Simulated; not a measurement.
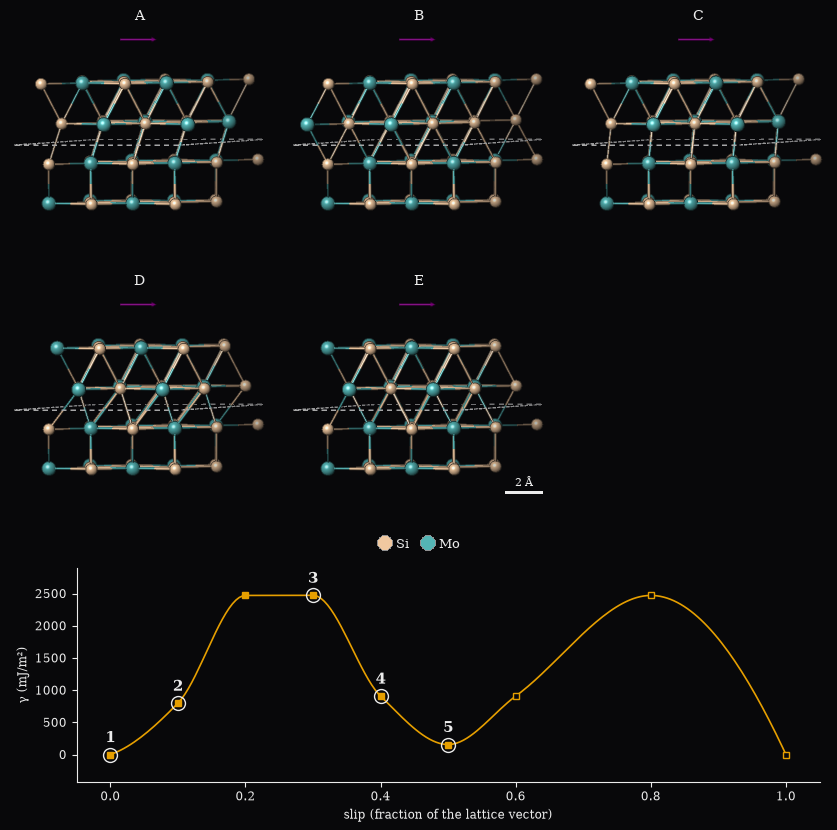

Crystalline Si2Mo (P6_222): the crystal above a cut along the (0 0 1) plane of the conventional cell (between a plane of Mo/Si below and one of Mo/Si above, 2.19 Å apart) is slid rigidly by fractions of an in-plane lattice vector 4.57 Å long (a generalised stacking fault). One cut stands in each cell, which starts 13.1 Å high; nothing is relaxed, and the dashed outline marks the cut, the arrow on top the direction of slip. The frames are shuffled; the numbered points of the plot belong to them. Hollow markers are points alike by symmetry, not computed again. Style: ball-and-stick. Shown: the layers on both sides of the cut, from the side, nearly along the cut plane.

Method: DFT PBEsol, scalar-relativistic, plane waves, PAW. Set-up: plane-wave cutoff 420 eV; k-point mesh 10 × 10 × 3; occupations gaussian; smearing width 0.15 eV; no spin polarisation. Energies (free energies at the smearing named) are counted from the relaxed crystal.

### Match the frames to the points.

Point 1 is frame E (the slip 0.00, 0 mJ/m²); 2 is frame D (the slip 0.10, 797 mJ/m²); 3 is frame C (the slip 0.30, 2472 mJ/m²); 4 is frame A (the slip 0.40, 908 mJ/m²); 5 is frame B (the slip 0.50, 155 mJ/m²). The curve starts and ends at zero, since a full lattice vector restores the crystal. Its highest computed point is 2472 mJ/m² at slip 0.30. The points are too sparse to place its extrema closely. Relaxation across the fault would lower the values.

Cost: 6 of the runs behind this (PBEsol single point; inputs of 18 atoms) took 39 s to 2.5 min of wall time each (median 2.5 min), on 2 threads of Arm Neoverse V1. Launch command: `dft run input.yaml --threads 2 --pin off --max-ram 5120MiB --backend cpu --events-out ev --progress --plain --runs-dir out`. The hosts were shared, and the program was a development build.
